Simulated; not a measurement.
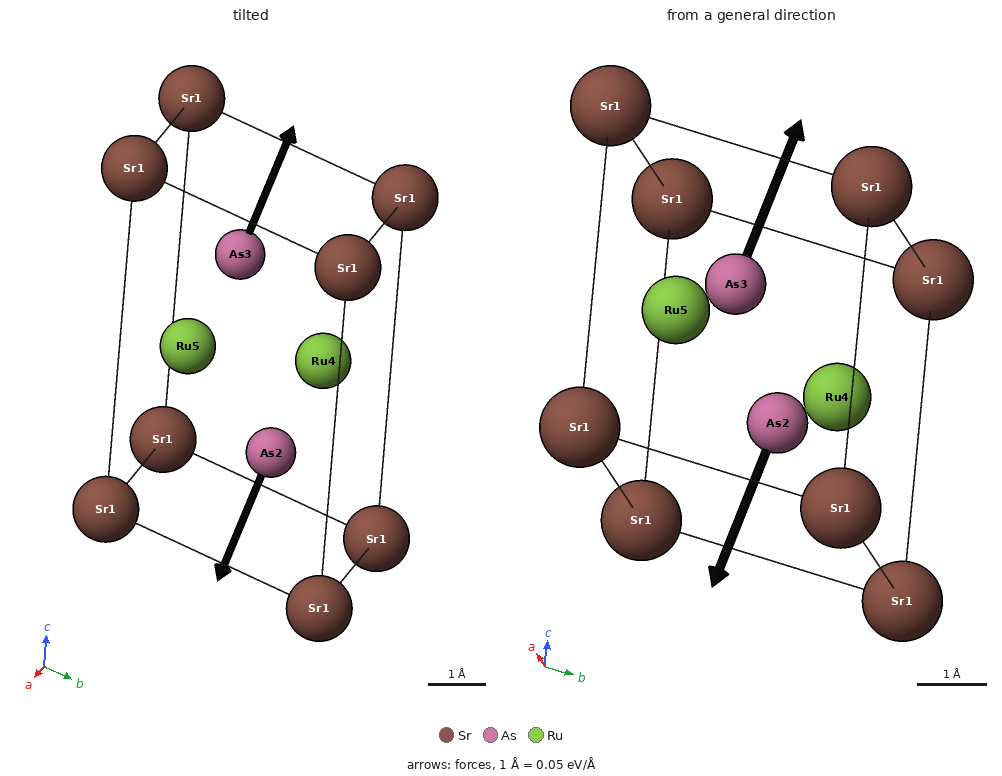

The crystal in a spheres-only representation, seen slightly off an axis and from a general direction. One cell (the run's own, in a reduced setting) is framed, with atoms on its boundary repeated. The arrows are the computed forces on the atoms.

System: SrAs2Ru2. Level of theory and settings: unnamed code, DFT PBEsol, scalar-relativistic, plane waves, PAW, a basis cut at 420 eV, k-points about 0.12 Å⁻¹ apart, Gaussian smearing of 0.15 eV, no spin polarisation.

### Is the structure at rest?

No. The atoms still feel forces of up to about 0.11 eV/Å, above a usual threshold of 0.01 to 0.03 eV/Å.

### Which atom is furthest from force balance?

As2 and As3, about 0.11 eV/Å.

The model was built from a structure listed in the Materials Project. The cell was then strained or its atoms displaced on purpose. It went into a calculation with the program.

Timing: the PBEsol single point behind this (5 atoms in its input) took 53 s of wall time on one thread of Intel Xeon 6975P-C (Granite Rapids), with a peak memory of 1.4 GiB. The host was shared, and the program was a development build.
